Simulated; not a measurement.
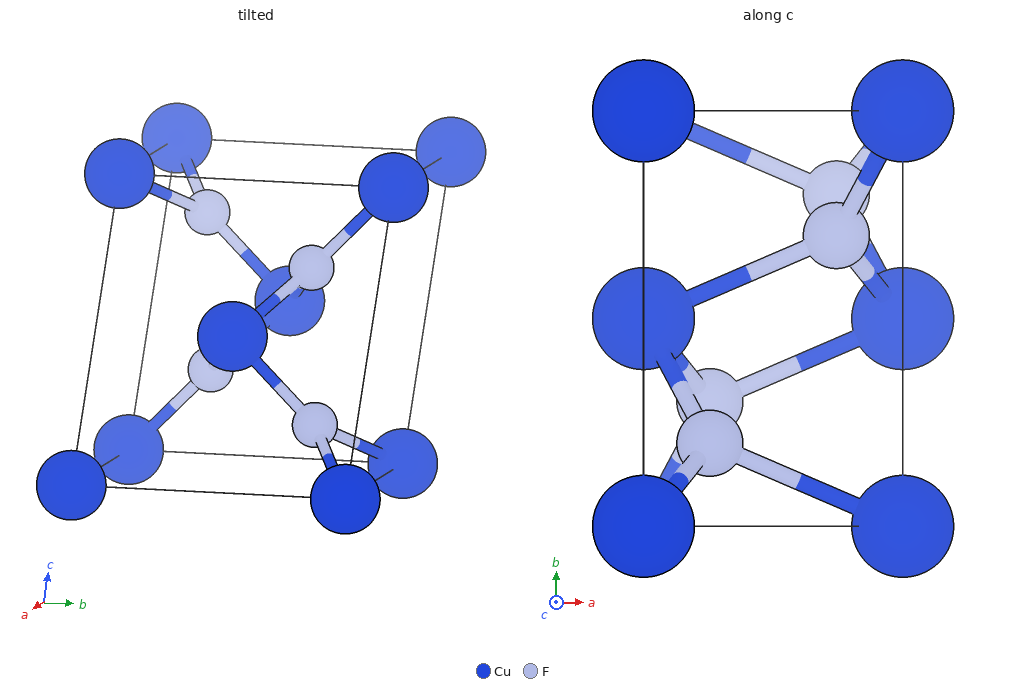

We look at a ball-and-stick model of the crystal slightly off an axis and along the c axis. The parallelepiped is the conventional unit cell. Cell: a = 3.31 Å, b = 4.53 Å, c = 5.33 Å, α = 90.00°, β = 121.44°, γ = 90.00°.

The model is a structure as deposited in the Crystallography Open Database, scaled to 99.0 % of the listed volume; its atoms and cell weren't optimised. It went into a calculation with the program.

### State composition, symmetry and coordination.

The material is CuF2. Space group P2_1/c (No. 14), lattice primitive monoclinic. Cell content 2 Cu, 4 F; Z = 2. Cu is surrounded by six F in a distorted octahedral arrangement at about 1.9 to 2.3 Å. The F atoms are each bonded to three Cu at about 1.9 to 2.3 Å. The bonds build a three-dimensional framework.

Theory: DFT, PAW plane waves, r2SCAN. Numerical settings: wavefunction cutoff 500 eV, k-points about 0.35 Å⁻¹ apart, Gaussian smearing of 0.011 eV, collinear spins.

### Which atoms carry magnetic moments in this run, and how do they order?

The state reached is antiferromagnetic. Sizes: Cu 0.7 μB; net moment 0.0 μB in the run's cell of 6 atoms.

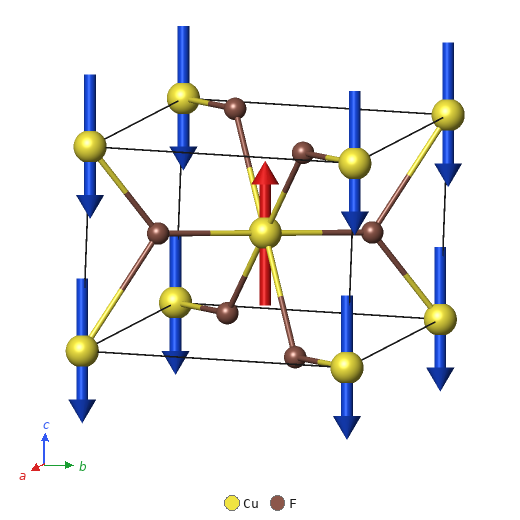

Site moments above 0.25 μB as arrows, small induced ones on non-metal atoms left out (red along the largest or up, blue against, purple across). The run's cell of 6 atoms is drawn, so axes and origin can differ from the first picture.

### Metal or not?

A semiconductor at this level, with a gap of 1.13 eV on the k-mesh.

### What net charge does each kind of atom have (Bader)?

Cu +1.43 e; F -0.71 e.

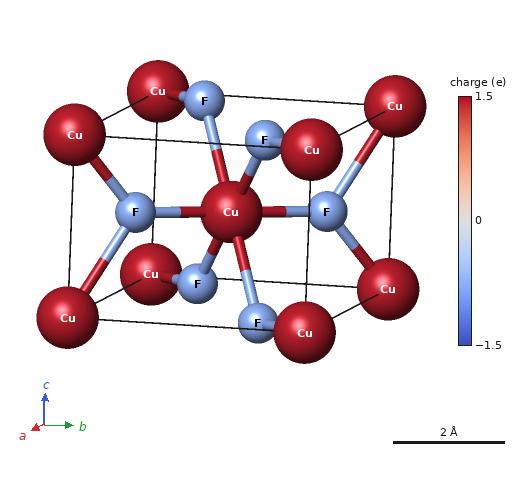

The atoms coloured by those charges. The run's cell of 6 atoms is drawn, so axes and origin can differ from the first picture.

### Does this geometry sit at a stationary point of the energy?

No. The largest force is 0.23 eV/Å, on F. The pressure is 0.7 GPa, so the cell would expand. The stress isn't hydrostatic: its largest component is 1.7 GPa in size.

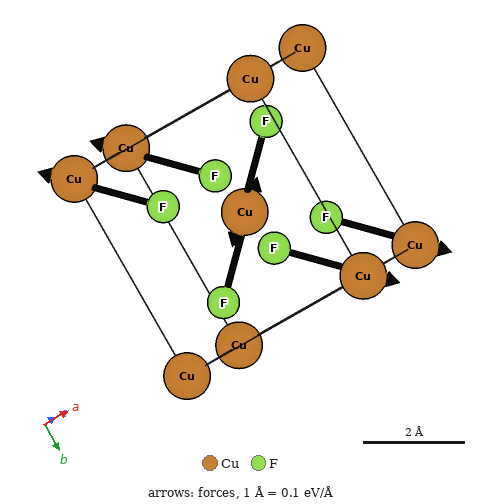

The forces as arrows. The run's cell of 6 atoms is drawn, so axes and origin can differ from the first picture.

Time and hardware: the run behind this (6 atoms in its input) needed 3.3 min (wall time) on one thread (processor not recorded). The program was a development build.
